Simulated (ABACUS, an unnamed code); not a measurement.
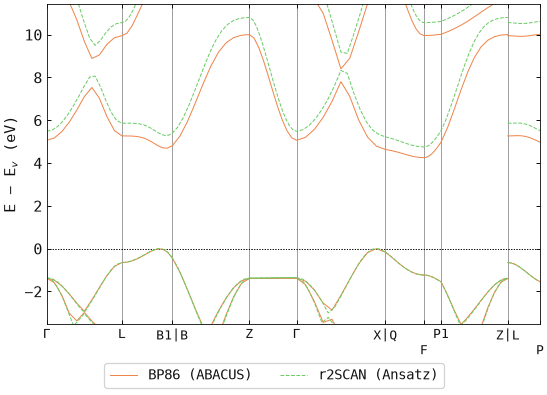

Band structures of BN, space group R3m (No. 160), 2 atoms in the primitive cell (a = 2.502 Å, c = 10.119 Å (hexagonal axes)), by two methods on the same cell. Each is counted from its own valence-band top.

What changes from one method to the other?

BP86 (ABACUS) gives a gap of 4.25 eV along the path and r2SCAN (unnamed code) gives a gap of 4.76 eV along the path.

Settings. BP86 (ABACUS): PseudoDojo NC SR 0.5 PBE standard, no spin polarisation, no spin-orbit coupling, 1143 eV cutoff, Fermi-Dirac smearing of 0.05 eV (ABACUS 3.10.1). r2SCAN (unnamed code): unnamed-code PAW, no spin polarisation, no spin-orbit coupling, 12×12×12 k mesh, 500 eV cutoff, Fermi-Dirac smearing of 0.05 eV (unnamed code).

In reduced coordinates of the cell that was run, L is (0.5, 0, 0), B1 is (0.5, 0.197, −0.197), B is (0.803, 0.5, 0.197), Z is (0.5, 0.5, 0.5), X is (0.349, 0, −0.349), Q is (0.651, 0.349, 0), F is (0.5, 0.5, 0), P1 is (0.651, 0.651, 0.197) and P is (0.803, 0.349, 0.349). The two runs differ in program as well. LDA, GGA and most meta-GGA functionals understate gaps. The usual form of BN is layered hexagonal. r2SCAN (unnamed code): the PAW data sets were made with another functional. BP86 (ABACUS): the density is read from an earlier self-consistent run, whose mesh may be coarse. BP86 (ABACUS): the potentials were made for another functional.

Wall time with 2 atoms in the input: r2SCAN band structure in the unnamed code, 11 s on one thread of Intel Xeon at 2.3 GHz; time covers all that its run computed. The hosts were shared, and the unnamed code was a development build.
